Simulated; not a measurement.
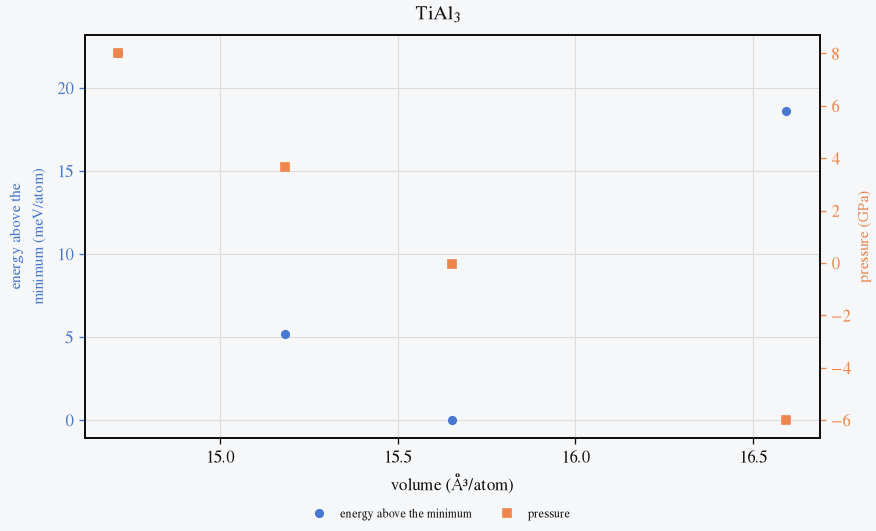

The picture above shows the energy above the minimum and pressure against volume for TiAl₃, space group I4/mmm (No. 139).

Cell as given: a = 5.064 Å, b = 5.064 Å, c = 5.064 Å, α = 135.64°, β = 135.64°, γ = 64.54°; 4 atoms.

How it was computed, with an electronic-structure code: third-order Birch-Murnaghan fit to density functional energies at scaled volumes of the given relaxed cell, shape and atoms relaxed at each volume (as far as symmetry leaves them free); energies count from the fitted minimum; plane waves with PAW datasets, Γ-centred k mesh. Level: r2SCAN, no spin polarisation.

- wave cutoff: 500 eV
- k mesh: 16×16×16
- occupations: Gaussian
- smearing width: 0.1 eV

The point at volume 16.123 Å³/atom is left out of the plot. What does the calculation give there?

| volume (Å³/atom) | energy above the minimum (meV/atom) | pressure (GPa) |
| --- | --- | --- |
| 16.123 | 5.0 | −3.25 |

Wall times with 4 atoms in the input, where recorded: r2SCAN fixed-volume relaxation (4 runs), 1.7 to 3 min each; r2SCAN cell relaxation, 2.6 min. They ran on one thread of Arm Neoverse V1. This isn't a like-for-like benchmark. The hosts were shared, so the times are rough. The program was a development build.
